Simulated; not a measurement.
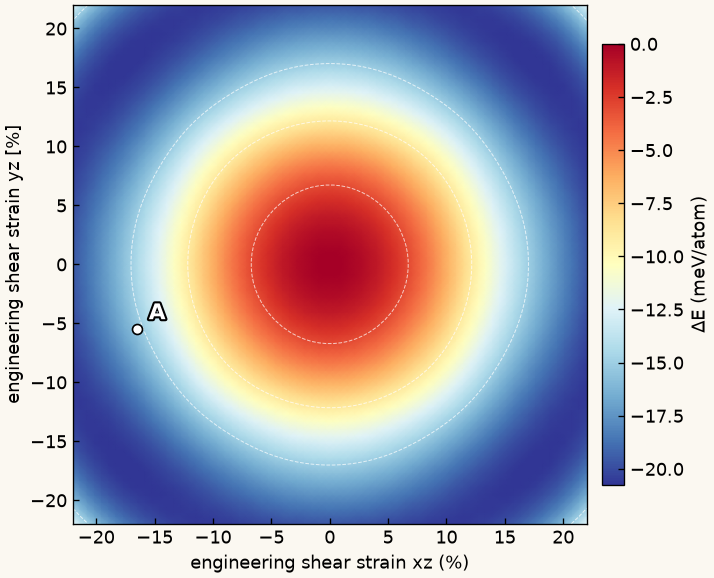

AgCl (Pm-3m, No. 221; 2 atoms in the cell). 
- The energy is mapped over two homogeneous strains (x, y and z along the cube axes).
- Coordinates scanned: (1) engineering shear strain xz; (2) engineering shear strain yz.
- Nothing is relaxed (symmetry fixes all fractional coordinates).
- The grid has 9 × 9 points; 15 points were computed and 66 follow by symmetry.
- Points are written as (first, second).
- Energies are in meV/atom, from the relaxed crystal.
- 69 points of the grid have a gap on the k-mesh.
- These are results of an electronic-structure code, DFT PBEsol, scalar-relativistic, plane waves, PAW, not measurements. Settings: cutoff 420 eV, k-mesh 10×10×10, gaussian smearing 0.05 eV, no spin polarisation.

Drawn: a smooth colour map with a few white contour lines, the point A. Between grid points the surface is interpolated.

Is A at rest? If not, where is it pushed?

Answer. A, at (−16.5 %, −5.5 %), is not a stationary point. The computed force is 1.1 meV/atom for each 1 % towards smaller values of engineering shear strain xz and 0.39 meV/atom for each 1 % towards smaller values of engineering shear strain yz.

The run behind this (2 atoms in its input) took 2.6 min of wall time on one thread of Arm Neoverse V1. The command was `dft run input.yaml --threads 1 --pin off --max-ram 2048MiB --backend cpu --events-out ev --progress --plain --runs-dir out`. The host was shared, so the time is rough. The program was a development build.
